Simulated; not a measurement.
System: Ru, space group P6_3/mmc (No. 194).

Structure:
```
CELL_PARAMETERS angstrom
2.70580 0.00000 0.00000
-1.35290 2.34329 0.00000
0.00000 0.00000 4.28190
ATOMIC_POSITIONS crystal
Ru 0.33333 0.66667 0.25000
Ru 0.66667 0.33333 0.75000
```

Method: periodic Kohn-Sham DFT of a crystal at fixed atoms, scaled to the stated factor times the given cell; pressure positive in compression, energy less spherical unpolarised free atoms. Level: PBEsol.

method all-electron LAPW; relativity scalar; k mesh 14×14×8; occupations Fermi–Dirac; smearing width 0.03 eV; basis error target 0.5 (meV/atom); nucleus Gaussian.

V(given) is 13.57 Å³/atom.

What does the calculation give for the energy less free atoms and pressure against V/V(given)? The V/V(given) takes the values 0.941, 0.970, 1.000, 1.030, 1.060.

A third-order Birch–Murnaghan fit gives V0 = 13.32 Å³/atom, B0 = 348 GPa and B′ = 4.9. The energy less free atoms is −10.1443 eV/atom at V/V(given) 0.941 and −10.0914 eV/atom at 1.060; the lowest computed point is at V/V(given) 0.970 (−10.1695 eV/atom). The pressure falls from 16.3 GPa at V/V(given) 0.941 to −22.3 GPa at 1.060, and changes sign near 0.982.

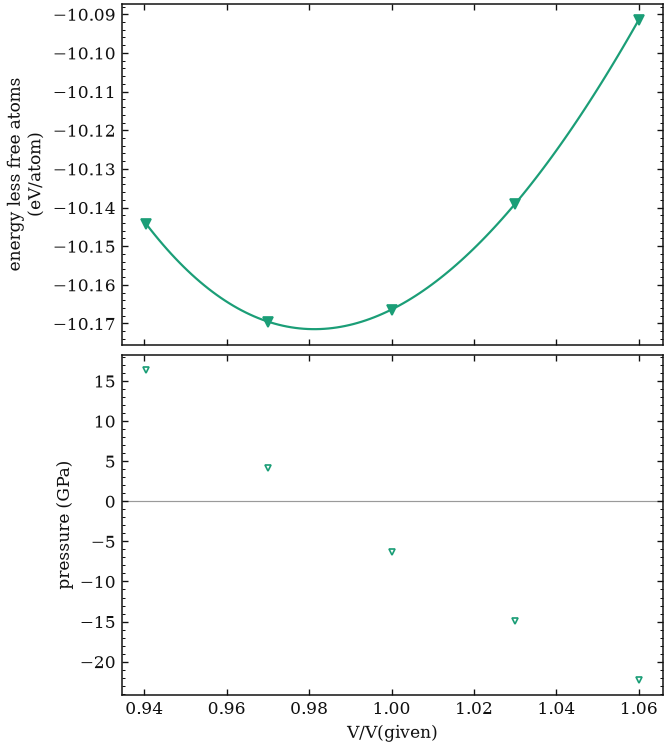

Keep in mind: the atomic fractions, and in a volume scan the shape, are frozen while scaling, which makes layered, chain and framework solids too stiff.

Time and hardware: 5 timed runs behind this (inputs of 2 atoms) took 26 to 41 s of wall time each (median 33 s), on one thread of Intel Xeon Platinum 8488C (Sapphire Rapids). Launch command: `dft run input.yaml --threads 1 --pin off --max-ram 3072MiB --backend cpu --events-out ev --progress --plain --runs-dir out`. The hosts were shared, so the times are rough. The program was a development build.
